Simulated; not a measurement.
## Electronic structure of Zn₄HSe₄ (cell charge +1, with a compensating background) (distorted or defective cell) in real space

The calculation's input:

```
crystal:
  lattice:
    - [-3.9820046754, -3.9820046754, 0.0]
    - [-3.9820046754, 3.9820046754, 0.0]
    - [3.9820046754, 0.0, -5.2585263399]
  atoms:
    - { symbol: Zn, position: [1.0, 1.0, 1.0] }
    - { symbol: Zn, position: [0.5, 0.5, 1.0] }
    - { symbol: Zn, position: [1.0, 0.5, 1.0] }
    - { symbol: Zn, position: [0.5, 1.0, 1.0] }
    - { symbol: Se, position: [0.1101682683, 0.6101682683, 0.7203365366] }
    - { symbol: Se, position: [0.6101682683, 0.1101682683, 0.7203365366] }
    - { symbol: Se, position: [0.8898317317, 0.8898317317, 0.2796634634] }
    - { symbol: Se, position: [0.3898317317, 0.3898317317, 0.2796634634] }
    - { symbol: H, position: [1.1249792674, 0.1249792674, 0.4088740959] }
total_charge: 1
basis:
  ecutwfc: 420
kpoints:
  mp_grid: { grid: [6, 6, 6] }
hamiltonian:
  xc: lda
  pseudopotentials: { kind: paw, paw: { folder: soft_1 } }
scf:
  occupations: { method: gaussian, width: 0.05 }
output:
  forces: true
  stress: true
  eigenvalues: true
  write_density: true
  write_potential: true
  elf: true
  volumetric_format: npy
```

Command:

```sh
dft run input.yaml --threads 4 --pin off --max-ram 8192MiB --backend cpu --events-out ev --progress --plain --runs-dir out
```

A point of a scan over the structure, not its minimum; not relaxed (largest force 1.3 eV/Å); PAW files of the earlier set (soft_1).

These are results of DFT LDA, scalar-relativistic, plane waves, PAW, not measurements.

Core electrons are frozen (PAW), and the valence fields are smoothed inside the atomic spheres.

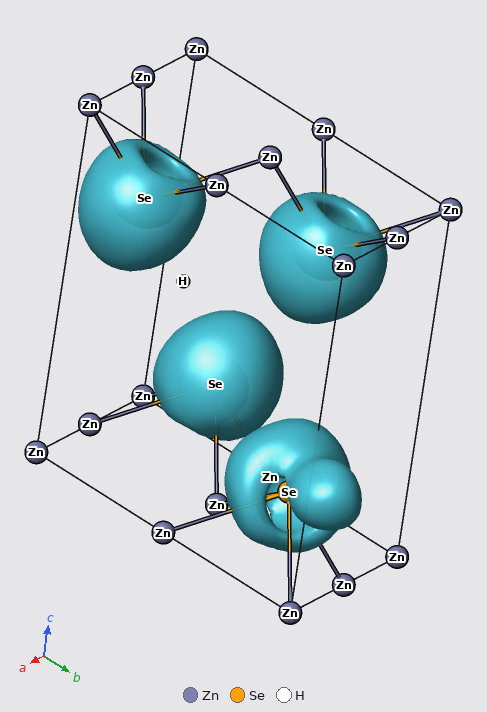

Figure 1. Isosurface of the electron localisation function at 0.7 (cyan), seen slightly off an axis. Core shells and regions of very low density are left out. Sticks mark near contacts.

> Where are the electrons localised?

The ELF exceeds this value in three regions wrapped around Se (the valence shell of each) and one joined region spread over several atoms (H, Se), in which their bonds and any lone pairs are merged, counted in one cell of 9 atoms. Regions shared between cells count once.


Se–H (1.52 Å): the ELF climbs to about 1 towards the hydrogen, as it does in any bond to H; a covalent bond by its length. Zn–Se (2.48 Å): the ELF is about 0.55 at the midpoint.

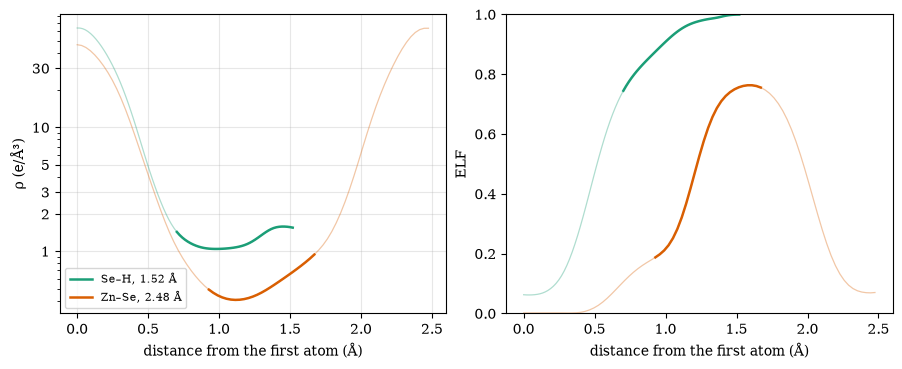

Figure 2. Valence electron density and ELF along straight lines between neighbouring atoms. Thin, pale parts lie inside the atomic spheres.

> Compare the contacts.

Se–H (1.52 Å): ρ is about 1.2 e/Å³ halfway; the ELF climbs to about 1 towards the hydrogen: a covalent bond by its length.
Zn–Se (2.48 Å): ρ at the midpoint is about 0.43 e/Å³; the ELF is about 0.55 at the midpoint.

> Does the calculation make it a metal, or give it a gap?

It is gapped, with a Kohn–Sham gap of 0.88 eV on the k-point mesh (the band edges may lie off the mesh, which would make the gap smaller).

Cost: the LDA single point behind this (9 atoms in its input) needed 52 s (wall time) on 4 threads of Arm Neoverse N1, with a peak memory of 0.86 GiB. The host was shared with other jobs. The program was a development build.
